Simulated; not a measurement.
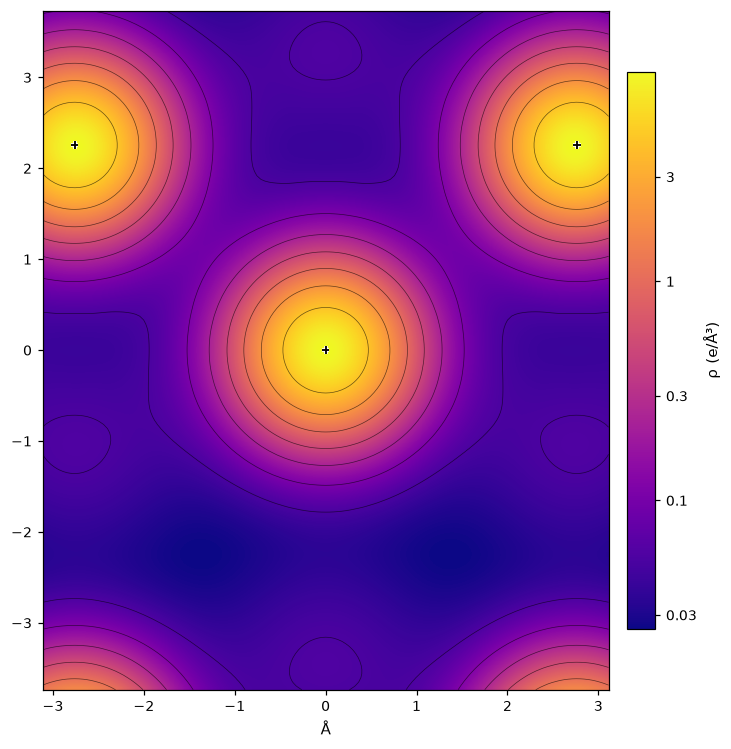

The valence electron density on a plane through atoms (crosses mark nuclei in the plane).

Computed with DFT PBE, scalar-relativistic, plane waves, PAW.

Candidates:
A. Ge8I (slab), a = 8.15 Å, b = 8.15 Å, c = 23.91 Å, α = 90.00°, β = 90.00°, γ = 120.00°. Relaxed with some atoms held in place (force components of up to 0.4 eV/Å remain on those).
B. Ge (slab), a = 8.15 Å, b = 8.15 Å, c = 20.16 Å, α = 90.00°, β = 90.00°, γ = 120.00°. 
C. Tl, a = 3.91 Å, b = 3.91 Å, c = 5.53 Å, α = 90.00°, β = 90.00°, γ = 120.00°. Space group P6₃/mmc; changed on purpose from its base cell (strain +0.1312 x Voigt [1, 1, 0, 0, 0, 0], atoms carried along); computed pressure about −2 GPa in this cell.

Q: Which system is this?

A: Candidate C: Tl on the (110) plane of the conventional cell, which holds Tl. Tl–Tl (3.57 Å): ρ is about 0.09 e/Å³ halfway.

Run times: 3 timed runs behind this (inputs of 2 to 18 atoms) took 22 s to 16 min of wall time each, on 1 to 4 threads of Arm Neoverse V1 or Intel Xeon Platinum 8259CL (Skylake/Cascade Lake). The hosts were shared, so the times are rough. The program was a development build.
